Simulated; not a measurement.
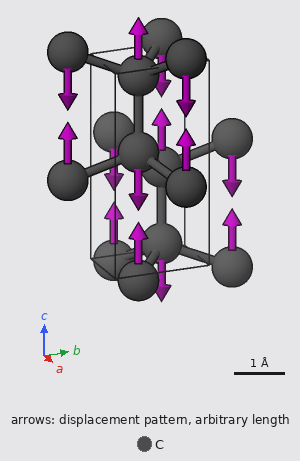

One vibrational mode of a crystal of C at the zone centre. Displacements are drawn as purple arrows; their common scale and sign are arbitrary. A ball-and-stick model of the cell of the calculation, seen slightly off an axis.

All numbers below come from DFT PBEsol, scalar-relativistic, plane waves, PAW.

Input file:
```yaml
crystal:
  lattice:
    - [2.4988149006, 0.0, 0.0]
    - [-1.2494074503, 2.1640371833, 0.0]
    - [0.0, 0.0, 4.1608747749]
  atoms:
    - { symbol: C, position: [0.3333333333, 0.6666666667, 0.0628025238] }
    - { symbol: C, position: [0.6666666667, 0.3333333333, 0.5628025238] }
    - { symbol: C, position: [0.3333333333, 0.6666666667, 0.4371974762] }
    - { symbol: C, position: [0.6666666667, 0.3333333333, 0.9371974762] }
basis:
  ecutwfc: 420
kpoints:
  mp_grid: { grid: [12, 12, 6] }
hamiltonian:
  xc: pbesol
scf:
  occupations: { method: fixed }
output:
  eigenvalues: true
phonons:
  method: dfpt
  dielectric: true
  rigid_motions: translations
  raman: true
  eigenvectors: true
```

Command:
```bash
dft run input.yaml --threads 1 --pin off --max-ram 4096MiB --backend cpu --events-out ev --progress --plain --runs-dir out
```

Frequencies are those without the non-analytic (LO–TO) term.

Q: Give the symmetry, activity and frequency of this mode.

A: This is the A₁g mode at 1281 cm⁻¹, optical level 5 of 6, counted from below, Raman-active by symmetry. All motion is along c; atoms of one kind move against one another, with no net shift of their sublattice; it stretches the C–C bonds (1.56 Å).

The PBEsol phonon run behind this took 5.1 min on one thread of Arm Neoverse V2, with a peak memory of 1.4 GiB. The host was shared with other jobs. The program was a development build.
